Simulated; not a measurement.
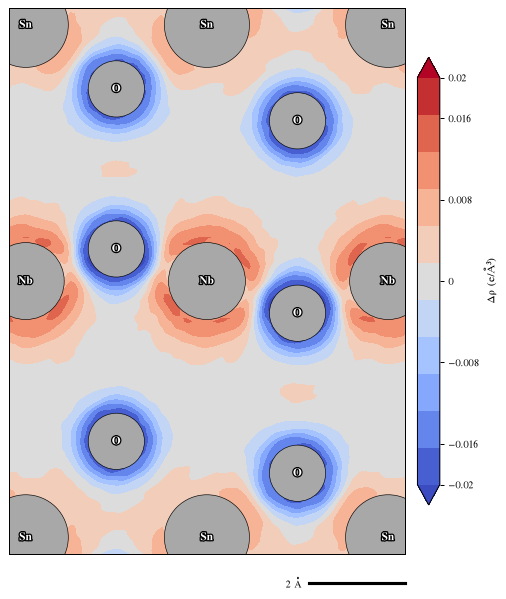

Nb₂Sn₂O₇. Difference of the valence pseudo-densities of two functionals at the same geometry, on the (011̄) plane of the calculation cell: PBE less r2SCAN.

Both computed with an electronic-structure code (plane waves, PAW), on the same k-point mesh. Grey discs cover the atomic cores.

**Where does the change of functional move the electrons?**

Against r2SCAN, PBE gives more density around Nb (+0.007 e/Å³ on average at 1.1 Å from the nucleus), more density around Sn (+0.005 e/Å³ on average at 1.0 Å from the nucleus), less density around O (−0.014 e/Å³ on average at 0.7 Å from the nucleus) and a change of +0.005 e/Å³ at the midpoint of Sn–O.

Of two timed runs behind this, the shorter took 44 s of wall time and the longer 61 s, on 8 threads of Intel Xeon Platinum 8259CL (Skylake/Cascade Lake). Shared hosts; development build.
